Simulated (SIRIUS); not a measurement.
**Energy of HgS along an even scaling of the cell**

System: HgS (F-43m, 2 atoms in the cell).
Method: Kohn-Sham DFT of a periodic cell, PBEsol, dojo-sr-pbesol-0.4.1-standard, no spin polarisation (SIRIUS 7.10.0).

The 7 runs differ only in the geometry, by an even scaling of the cell at fixed fractional positions. The structure derives from an entry of the Crystallography Open Database.

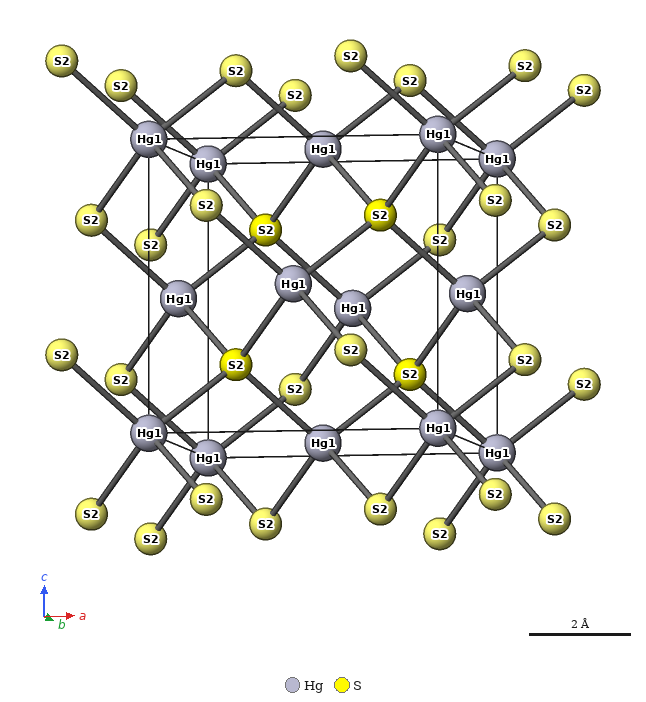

Figure 1. The structure of run 4 (ball-and-stick view of the cell 4 times as large as that of the calculation, set on its symmetry axes, seen at an oblique angle; neighbours outside the cell are drawn fainter; atoms are numbered from 1 in the order of the input). An atom can appear more than once, as a periodic image.

### Input of run 4
```
{
  "control": {
    "processing_unit": "cpu",
    "verbosity": 2,
    "num_bands_to_print": 21,
    "print_forces": true,
    "print_stress": true
  },
  "parameters": {
    "electronic_structure_method": "pseudopotential",
    "xc_functionals": ["XC_GGA_X_PBE_SOL", "XC_GGA_C_PBE_SOL"],
    "gk_cutoff": 8.2,
    "pw_cutoff": 16.4,
    "ngridk": [8, 8, 8],
    "shiftk": [0, 0, 0],
    "smearing": "fermi_dirac",
    "smearing_width": 0.0018374661,
    "num_bands": 21,
    "num_mag_dims": 0,
    "num_dft_iter": 100,
    "energy_tol": 1e-08,
    "density_tol": 1e-06
  },
  "iterative_solver": {
    "type": "davidson",
    "min_tolerance": 1e-09,
    "tolerance_scale": [0.1, 0.25]
  },
  "mixer": {
    "type": "anderson",
    "beta": 0.7,
    "max_history": 8
  },
  "settings": {
    "tol_ne": 1e-10,
    "pseudo_grid_cutoff": 6.5
  },
  "unit_cell": {
    "lattice_vectors": [
      [0.0, 0.707106781187, 0.707106781187],
      [0.707106781187, 0.0, 0.707106781187],
      [0.707106781187, 0.707106781187, 0.0]
    ],
    "lattice_vectors_scale": 7.8192648251,
    "atom_coordinate_units": "lattice",
    "atom_types": ["Hg", "S"],
    "atom_files": {
      "Hg": "Hg.json",
      "S": "S.json"
    },
    "atoms": {
      "Hg": [
        [0.0, 0.0, 0.0]
      ],
      "S": [
        [0.75, 0.75, 0.75]
      ]
    }
  }
}
```

Command:
```bash
upf_to_json Hg.upf
upf_to_json S.upf
OMP_NUM_THREADS=1 sirius.scf --input=sirius.json --output=out.json --task=0
```

Lattice vectors (Å) and fractional positions of run 4:
```
   0.000000    2.925850    2.925850
   2.925850    0.000000    2.925850
   2.925850    2.925850    0.000000
Hg  0.000000  0.000000  0.000000
S   0.750000  0.750000  0.750000
```

Run 2 has the same physical settings and fractional positions; its lattice vectors (Å) are:
```
   0.000000    2.886307    2.886307
   2.886307    0.000000    2.886307
   2.886307    2.886307    0.000000
```

### Results, with one run withheld

```tsv
run	volume per atom (Å³)	free energy per atom, from the lowest run given (meV)	pressure (GPa)
1	23.544	27.23	5.29
2	24.045	?	?
3	24.546	4.59	2.06
4	25.047	0.29	0.70
5	25.548	0.00	−0.51
6	26.049	3.26	−1.58
7	26.550	9.69	−2.53
```

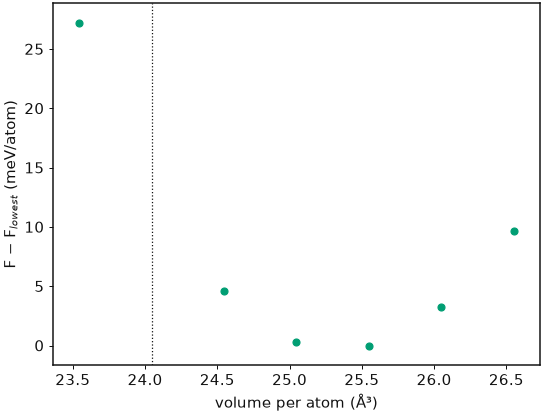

Figure 2. Free energy per atom of the runs given; the dotted line marks run 2.

Fit the runs given and predict run 2.

A cubic polynomial in V^(−2/3) (the Birch–Murnaghan form), fitted to the 6 runs given, misses them by under 0.01 meV per atom. With x = V^(−2/3) − 0.11640 Å⁻², it reads F = −0.15826 + 755.6 x + 8.0414e+05 x² + 3.1345e+06 x³ (meV per atom). At run 2 it gives 13.38 meV per atom, and the run itself gives 13.38. The slope of the fit gives a pressure −dF/dV of 3.59 GPa there, and the run prints 3.58 GPa. The fit has its minimum at 25.335 Å³ per atom, where V d²F/dV² gives 60.4 GPa: the bulk modulus at this level, since symmetry fixes the shape and the positions.

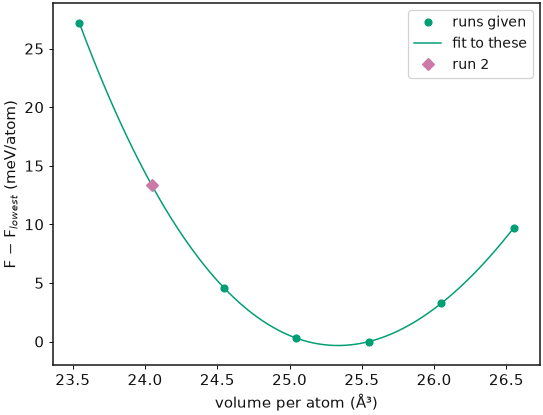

Figure 3. The fit and the withheld run.

### Some lines of the output (run 2)
```
[...]
[find] Free energy (E-TS)             :    -177.58156263 (Ha),    -355.16312526 (Ry)
[find] Efermi                         :       0.32978443
[find] Total energy                   :    -177.58154145 (Ha),    -355.16308290 (Ry)
[find] Free energy (E-TS)             :    -177.58156279 (Ha),    -355.16312557 (Ry)
[find] Efermi                         :       0.32972309
[find] Total energy                   :    -177.58154147 (Ha),    -355.16308295 (Ry)
[find] Free energy (E-TS)             :    -177.58156281 (Ha),    -355.16312563 (Ry)
[find] Efermi                         :       0.32971306
[find] Total energy                   :    -177.58154148 (Ha),    -355.16308296 (Ry)
[find] Free energy (E-TS)             :    -177.58156282 (Ha),    -355.16312563 (Ry)
[find] Efermi                         :       0.32971459
[find] Free energy (E-TS)             :    -177.58156282 (Ha),    -355.16312564 (Ry)
[find] Efermi                         :       0.32971455
[find] Efermi                         :       0.32971476
```

Notes: Spin–orbit coupling is left out, which matters for Hg.

Time and hardware: 7 timed runs behind this (PBEsol single point; inputs of 2 atoms) needed 43 to 46 s of wall time each (median 45 s), on one thread of Arm Neoverse V2. The hosts were shared with other jobs.
